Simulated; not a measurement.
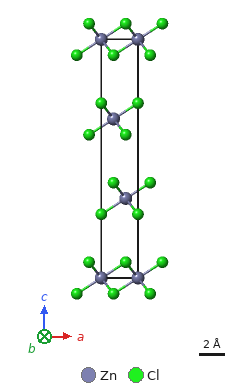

This is the input geometry for a relaxation of crystalline ZnCl2 (a generated structure, set up in R-3m) (coarse preliminary run). Style: ball-and-stick. Shown: the conventional cell (3 times the calculation's cell), along the b axis. Lengths and directions refer to the drawn axes.

Case: Co → Zn on all its sites, cell and atoms relaxed.

Theory: DFT PBE, scalar-relativistic, plane waves, PAW.

The input:
```yaml
crystal:
  lattice:
    - [1.7622796782, 1.0174526466, 6.6147401909]
    - [-1.7622796782, 1.0174526466, 6.6147401909]
    - [0.0, -2.0349052932, 6.6147401909]
  atoms:
    - { symbol: Zn, position: [0.0, 0.0, 0.0] }
    - { symbol: Cl, position: [0.7328357116, 0.7328357116, 0.7328357116] }
    - { symbol: Cl, position: [0.2671642884, 0.2671642884, 0.2671642884] }
basis:
  ecutwfc: 420
kpoints:
  mp_grid: { grid: [6, 6, 6] }
hamiltonian:
  xc: pbe
scf:
  occupations: { method: gaussian, width: 0.1 }
output:
  forces: true
  stress: true
  eigenvalues: true
relax:
  adjacent_minimum: "off"
  f_tol: 0.05
  max_steps: 60
  cell: { stress_tol: 0.5 }
```

**What does the optimiser find from here?**

The energy falls by 25.6 meV per atom in 2 accepted moves (3 points after the start). The largest force component goes from 0.7 to 0.015 eV/Å. Pressure: 4.31 GPa at the start and 0.20 GPa at the end. At 1 point the geometry stayed and the basis and grid were re-selected for the new cell (energy shift of 0.3 meV per atom at most each time). The largest moves relative to the cell, 0.046 Å, are those of Cl2 and Cl3. Cl3 goes along −c. Zn stays in place. Cell: a = b 3.525 → 3.595 Å (+2.0 %), c 19.844 → 19.965 Å (+0.6 %). Volume +4.7 %. Among the contacts that change: Zn1–Cl2 2.422 → 2.486 Å. The space group stays R-3m (No. 166). The run took roughly 5 core-seconds on a shared host.

After the run, drawn alike:

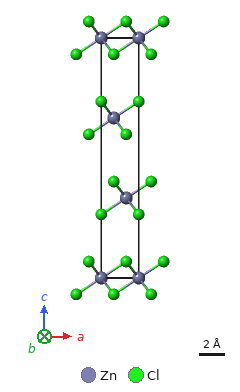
